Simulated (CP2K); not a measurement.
**A series of single points on N**

System: N (P6₃/mmc, 4 atoms in the cell).
Method: Kohn-Sham DFT of a periodic cell, PBE, GTH-PBE with UZH-TZVP basis, no spin polarisation (CP2K 2026.2).

The 6 runs differ only in the geometry, by an even scaling of the cell at fixed fractional positions. The structure derives from a Materials Project entry.

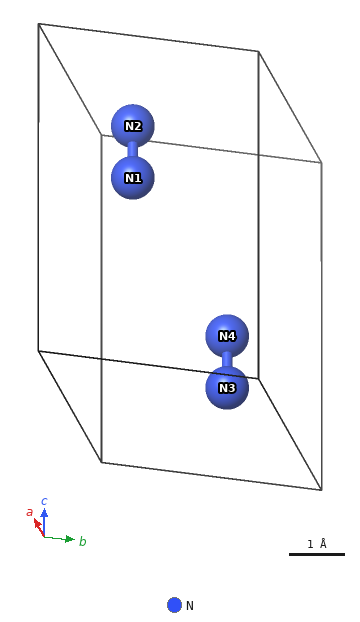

Figure 1. The structure of run 4 (ball-and-stick view of the cell of the calculation, seen at an oblique angle; atoms are numbered from 1 in the order of the input).

## Input of run 4
```
&GLOBAL
  PROJECT n_eos
  RUN_TYPE ENERGY_FORCE
  PRINT_LEVEL LOW
&END GLOBAL
&FORCE_EVAL
  METHOD QS
  STRESS_TENSOR ANALYTICAL
  &DFT
    BASIS_SET_FILE_NAME BASIS_MOLOPT_UZH
    POTENTIAL_FILE_NAME POTENTIAL_UZH
    WFN_RESTART_FILE_NAME previous-RESTART.kp
    &MGRID
      CUTOFF 450
      REL_CUTOFF 60
      NGRIDS 5
    &END MGRID
    &QS
      METHOD GPW
      EPS_DEFAULT 1.0E-10
    &END QS
    &KPOINTS
      SCHEME MONKHORST-PACK 7 7 4
      GAMMA_CENTERED T
      SYMMETRY T
      SYMMETRY_BACKEND SPGLIB
    &END KPOINTS
    &SCF
      SCF_GUESS RESTART
      EPS_SCF 1.0E-6
      MAX_SCF 100
      ADDED_MOS 14
      CHOLESKY OFF
      EPS_EIGVAL 1.0E-7
      &DIAGONALIZATION ON
        ALGORITHM STANDARD
      &END DIAGONALIZATION
      &MIXING ON
        METHOD BROYDEN_MIXING
        ALPHA 0.4
        BETA 1.5
        NBUFFER 8
      &END MIXING
      &SMEAR ON
        METHOD FERMI_DIRAC
        ELECTRONIC_TEMPERATURE 580.23
      &END SMEAR
    &END SCF
    &XC
      &XC_FUNCTIONAL PBE
      &END XC_FUNCTIONAL
    &END XC
    &PRINT
      &KPOINTS ON
      &END KPOINTS
      &MULLIKEN ON
      &END MULLIKEN
      &MO ON
        ENERGIES T
        OCCUPATION_NUMBERS T
        &EACH
          QS_SCF 0
        &END EACH
        ADD_LAST NUMERIC
      &END MO
    &END PRINT
  &END DFT
  &SUBSYS
    &CELL
      A 4.1948311832 0.0000000000 0.0000000000
      B -2.0974155916 3.6328303693 0.0000000000
      C 0.0000000000 0.0000000000 7.0524022364
      PERIODIC XYZ
    &END CELL
    &COORD
      SCALED
      N   0.6666666667 0.3333333333 0.6710699600
      N   0.6666666667 0.3333333333 0.8289300400
      N   0.3333333333 0.6666666667 0.1710699600
      N   0.3333333333 0.6666666667 0.3289300400
    &END COORD
    &KIND N
      BASIS_SET TZVP-MOLOPT-PBE-GTH-q5
      POTENTIAL GTH-PBE-q5
    &END KIND
    &PRINT
      &ATOMIC_COORDINATES ON
      &END ATOMIC_COORDINATES
      &CELL ON
      &END CELL
    &END PRINT
  &END SUBSYS
  &PRINT
    &FORCES ON
    &END FORCES
    &STRESS_TENSOR ON
    &END STRESS_TENSOR
  &END PRINT
&END FORCE_EVAL
```

Command:
```bash
OMP_NUM_THREADS=1 cp2k.psmp -i n_eos.inp -o n_eos.out
```

Run 2 differs from it as follows:
```diff
-      A 4.1948311832 0.0000000000 0.0000000000
-      B -2.0974155916 3.6328303693 0.0000000000
-      C 0.0000000000 0.0000000000 7.0524022364
+      A 4.1109119496 0.0000000000 0.0000000000
+      B -2.0554559748 3.5601541811 0.0000000000
+      C 0.0000000000 0.0000000000 6.9113161797
```

## Results, with one run withheld

| run | volume per atom (Å³) | free energy per atom, from the lowest run given (meV) | pressure (GPa) | gap on the mesh (eV) |
| --- | --- | --- | --- | --- |
| 1 | 24.761 | 23.47 | 4.59 | 7.31 |
| 2 | 25.288 | ? | ? | ? |
| 3 | 25.814 | 3.06 | 1.70 | 7.21 |
| 4 | 26.868 | 0.00 | −0.70 | 7.11 |
| 5 | 27.395 | 3.80 | −1.74 | 7.06 |
| 6 | 27.922 | 11.20 | −2.70 | 7.01 |

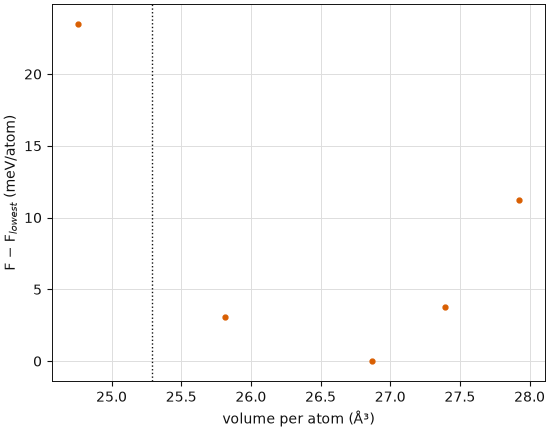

Figure 2. Free energy per atom of the runs given; the dotted line marks run 2.

What should run 2 give?

A cubic polynomial in V^(−2/3) (the Birch–Murnaghan form), fitted to the 5 runs given, misses them by at most 0.10 meV per atom. With x = V^(−2/3) − 0.11247 Å⁻², it reads F = −0.75687 + 180.3 x + 8.575e+05 x² − 1.9916e+06 x³ (meV per atom). At run 2 it gives 10.92 meV per atom, and the run itself gives 10.89. The slope of the fit gives a pressure −dF/dV of 3.08 GPa there, and the run prints 3.08 GPa. The fit has its minimum at 26.549 Å³ per atom, where V d²F/dV² gives 58.1 GPa. Cell shape and fractional positions are held, so this is the stiffness under even scaling; the relaxed bulk modulus wasn't computed and can be far lower in a crystal of layers, chains or molecules like this one. The gap on the mesh goes, without turning, from 7.31 eV in run 1 to 7.01 eV in run 6; run 2 has 7.26 eV. These are gaps of this functional on this mesh, which can miss the band edges; they aren't the measured gap.

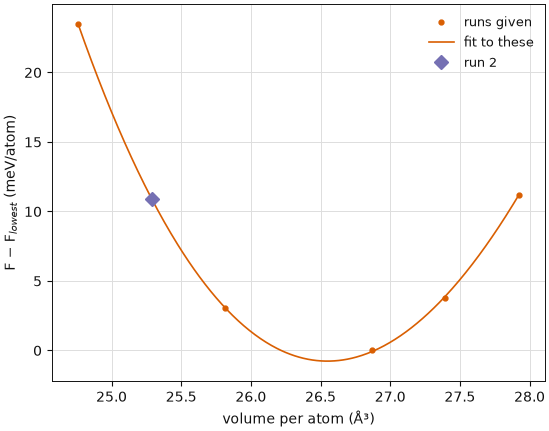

Figure 3. The fit and the withheld run.

## Some lines of the output (run 2)
```
[...]
 MO| Band gap:            0.285017 a.u.          7.755697 eV
 MO| Band gap:            0.277412 a.u.          7.548765 eV
 MO| Band gap:            0.301710 a.u.          8.209934 eV
 MO| Band gap:            0.285501 a.u.          7.768888 eV
 MO| Band gap:            0.277549 a.u.          7.552487 eV
 MO| Band gap:            0.303664 a.u.          8.263106 eV
 MO| Band gap:            0.285492 a.u.          7.768622 eV
 MO| Band gap:            0.278325 a.u.          7.573597 eV
 MO| Band gap:            0.301789 a.u.          8.212103 eV
 MO| Band gap:            0.287313 a.u.          7.818189 eV
 MO| Band gap:            0.279268 a.u.          7.599276 eV
 MO| Band gap:            0.304732 a.u.          8.292189 eV
 MO| Band gap:            0.291271 a.u.          7.925899 eV
 MO| Band gap:            0.283819 a.u.          7.723096 eV
```

Timing: 6 timed runs behind this (PBE single point; inputs of 4 atoms) needed 9.2 to 10 s of wall time each (median 9.6 s), on one thread of Arm Neoverse V1. The hosts were shared with other jobs, which can slow a run.
